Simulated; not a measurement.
Input

```
crystal:
  lattice:
    - [3.2682054414, 0.0, 0.0]
    - [0.0, 5.5625452101, 0.0]
    - [0.0, 0.0, 3.5275348367]
  atoms:
    - { symbol: Sn, position: [0.0, 0.2436854537, 0.5469867695] }
    - { symbol: Sn, position: [0.5, 0.7563145463, 0.0469867695] }
    - { symbol: O, position: [0.0, 0.8761762596, 0.7030142305] }
    - { symbol: O, position: [0.5, 0.1238237404, 0.2030142305] }
basis:
  ecutwfc: 520.0
kpoints:
  mp_grid: { grid: [8, 6, 8] }
hamiltonian:
  xc: lda
  pseudopotentials: { kind: paw, paw: { folder: soft_1 } }
  dispersion: d3bj
scf:
  occupations: { method: gaussian, width: 0.05 }
output:
  forces: true
  stress: true
  eigenvalues: true
  write_density: true
  write_potential: true
  elf: true
  volumetric_format: npy
```

Launched as:

```sh
dft run input.yaml --threads 1 --pin off --max-ram 2048MiB --backend cpu --events-out ev --progress --plain --runs-dir out
```

Below, planes, directions and counts refer to the conventional cell (a = 3.27 Å, b = 5.56 Å, c = 3.53 Å, α = 90.00°, β = 90.00°, γ = 90.00°).

Space group Pmn2₁; a cell that goes back to a database of computed crystals (as listed there, or changed since), not necessarily the ambient phase; PAW files of the earlier set (soft_1).

Theory: DFT LDA+D3(BJ), scalar-relativistic, plane waves, PAW.

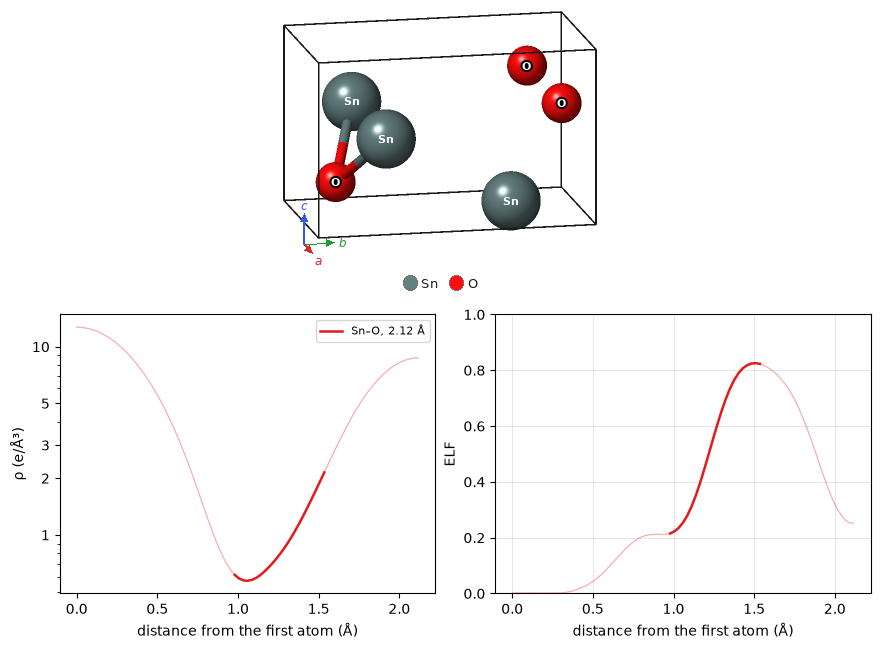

SnO. Valence pseudo-density and ELF along straight lines between neighbouring atoms. Thin, pale parts lie inside the atomic spheres. The structure is drawn too.

The density is the valence pseudo-density of a PAW calculation; it isn't the true density close to the nuclei.

Q: What can be read from the curves?

A: Sn–O (2.12 Å): ρ is about 0.57 e/Å³ halfway; the ELF peaks at about 0.85 in the valence shell of O, 0.6 Å from its nucleus, and is about 0.25 at the midpoint: no shared electron pair shows on this line.

Run time: the LDA+D3(BJ) single point behind this (4 atoms in its input) took 53 s (wall time) on one thread of Arm Neoverse N1, with a peak memory of 0.39 GiB. The host was shared, and the program was a development build.
